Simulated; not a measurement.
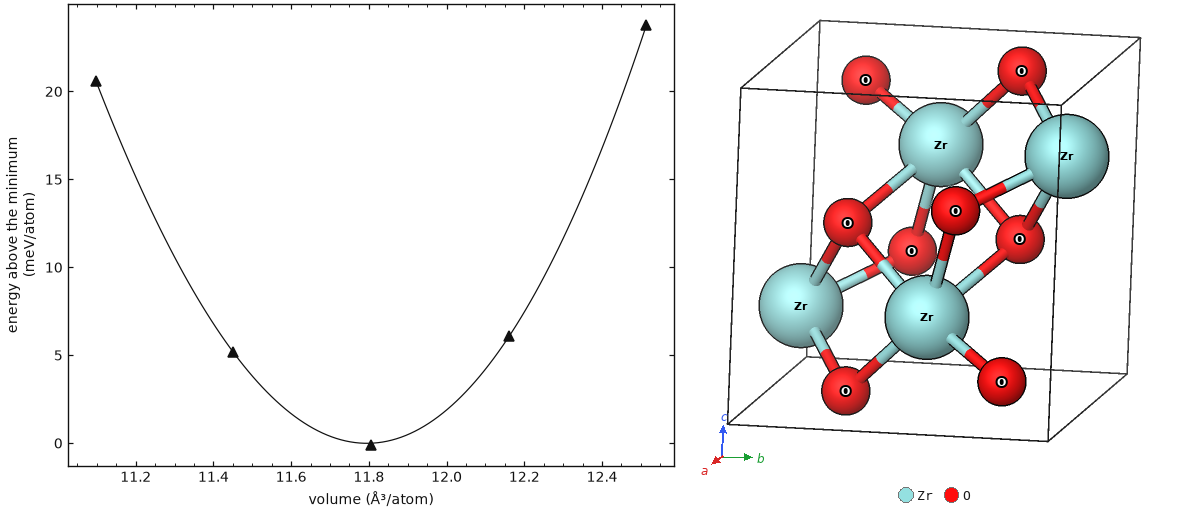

Plotted: energy above the minimum against volume for ZrO₂, space group P2_1/c (No. 14). The conventional cell is drawn beside the plot.

Starting cell:
```yaml
crystal:
  lattice:
    - [5.15430, 0.00000, -0.01129]
    - [0.00000, 5.22556, 0.00000]
    - [-0.86021, 0.00000, 5.26165]
  atoms:
    - { symbol: Zr, position: [0.27612, 0.04213, 0.20973] }
    - { symbol: Zr, position: [0.72388, 0.54213, 0.29027] }
    - { symbol: Zr, position: [0.72388, 0.95787, 0.79027] }
    - { symbol: Zr, position: [0.27612, 0.45787, 0.70973] }
    - { symbol: O, position: [0.44968, 0.75726, 0.47779] }
    - { symbol: O, position: [0.55032, 0.25726, 0.02221] }
    - { symbol: O, position: [0.55032, 0.24274, 0.52221] }
    - { symbol: O, position: [0.44968, 0.74274, 0.97779] }
    - { symbol: O, position: [0.06878, 0.33274, 0.34476] }
    - { symbol: O, position: [0.93122, 0.83274, 0.15524] }
    - { symbol: O, position: [0.93122, 0.66726, 0.65524] }
    - { symbol: O, position: [0.06878, 0.16726, 0.84476] }
```

Calculation: third-order Birch-Murnaghan fit to density functional energies at scaled volumes of the given relaxed cell, shape and atoms relaxed at each volume (as far as symmetry leaves them free); energies count from the fitted minimum; plane waves with PAW datasets, Γ-centred k mesh. Level: r2SCAN, no spin polarisation.

```tsv
setting	value
wave cutoff	500 eV
k mesh	6×6×6
occupations	Gaussian
smearing width	0.02 eV
```

This calculation gives: equilibrium volume 11.80 Å³/atom and bulk modulus 169 GPa.

Now Zr is replaced by Hf on all its sites, which gives HfO₂ in the same structure. Predict the effect.

The equilibrium volume falls from 11.80 to 11.53 Å³/atom (−2.3 %) and the bulk modulus rises from 169 to 188 GPa (+11 %).

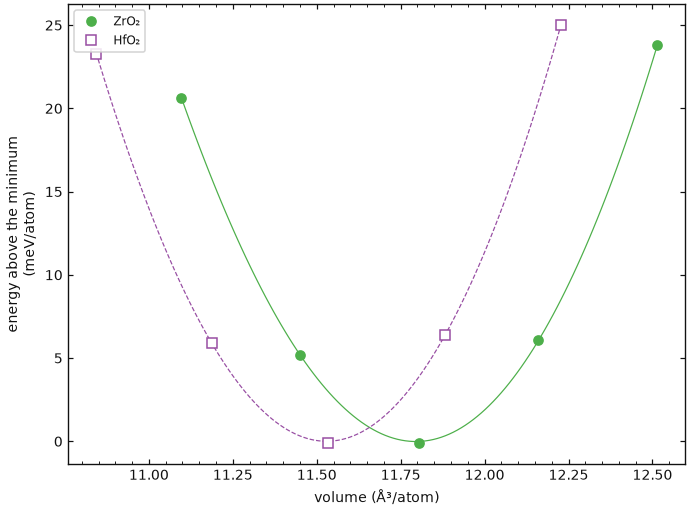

The two results together.

For both, limits of the calculation: pressure derivative unusual.

V0 and the bulk modulus come from third-order Birch–Murnaghan fits.

Wall-clock times with 12 atoms in the input, where recorded: r2SCAN fixed-volume relaxation (5 runs), 4.7 to 7.3 min each on 2 to 4 threads; r2SCAN cell relaxation (2 runs), 5.3 to 6.3 min each on 2 threads. They ran on various Arm Neoverse and Intel Xeon processors. Launch command of the longest: `dft run input.yaml --threads 4 --pin off --max-ram 10240MiB --backend cpu --events-out ev --progress --plain --runs-dir out`. This isn't a like-for-like benchmark. The hosts were shared with other jobs. The program was a development build.
